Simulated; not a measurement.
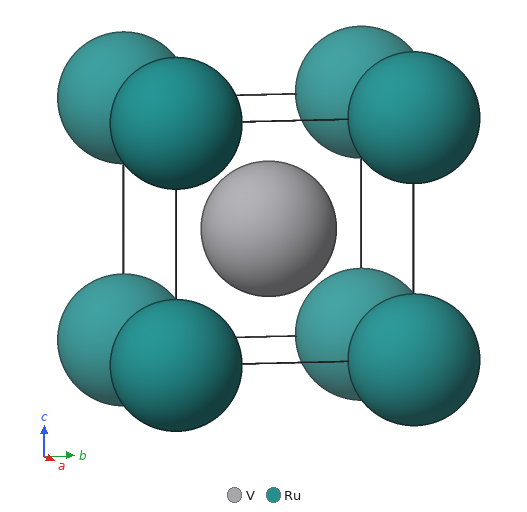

The crystal in a spheres-only representation, seen slightly off an axis. The conventional unit cell is drawn as a box.

Cell dimensions are a = 2.88 Å, b = 2.88 Å, c = 2.88 Å, α = 90.00°, β = 90.00°, γ = 90.00°.

**What is the formula unit?**

VRu. The cell holds 1 V, 1 Ru, counting shared atoms by their share.

**State the space group and its number.**

Pm-3m (No. 221), with V on 1b and Ru on 1a.

**Which prototype does it follow?**

Caesium chloride (CsCl, B2) type.

The model was built from a structure based on an entry of the Crystallography Open Database. The cell was then strained or its atoms displaced on purpose. A calculation with the program used it as input.

At this level of theory the cell isn't at rest (compressed, at 41 GPa), so its distances can differ from those at equilibrium, the more so the softer the solid.

The PBE single point behind this (2 atoms in its input) needed 25 s of wall time on one thread of Arm Neoverse V1. The host was shared, and the program was a development build.
